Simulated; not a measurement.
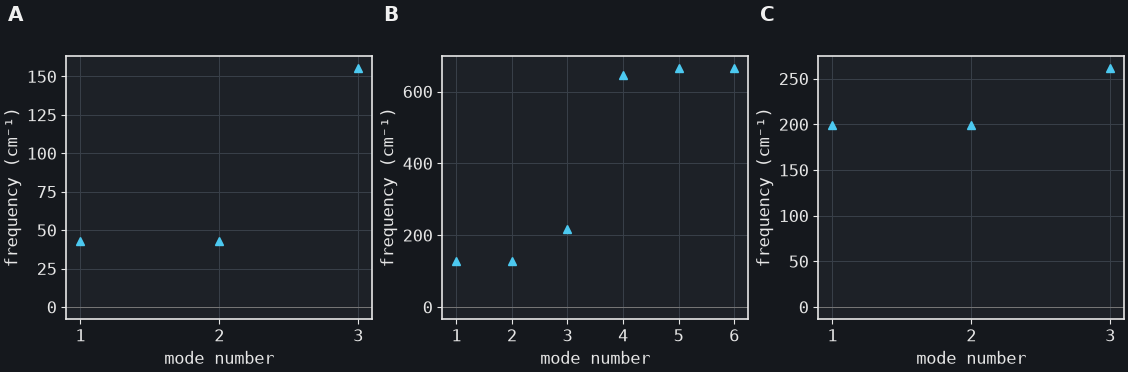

Each panel shows the zone-centre optical phonon frequencies (the three acoustic modes are left out) for one of these solids: Au, P6_3/mmc (No. 194), 16.7 Å³/atom; Ru, P6_3/mmc (No. 194), 13.3 Å³/atom; Ta₂C, P-3m1 (No. 164), 13.6 Å³/atom.

Calculation: harmonic phonon frequencies at the zone centre with atoms at rest in the given cell, without the long-range term of polar modes, the three translations left out, imaginary frequencies are negative; plane waves with PAW datasets, Γ-centred k mesh. Level: PBEsol, no spin polarisation.

Q: Which panel belongs to which solid?

A: A is Au (modes from 43.1 to 155.5 cm⁻¹); B is Ta₂C (modes from 129.1 to 665.7 cm⁻¹); C is Ru (modes from 199.6 to 261.7 cm⁻¹).

For Au, limits of the calculation: metal sensitive to the k mesh.

For Ru, limits of the calculation: metal sensitive to the k mesh.

For Ta₂C, limits of the calculation: metal sensitive to the k mesh.

Cost: 3 timed runs behind this (PBEsol phonon) took 29 s to 2.9 min of wall time each, on one thread of various AMD EPYC and Intel Xeon processors. The hosts were shared, and the program was a development build.
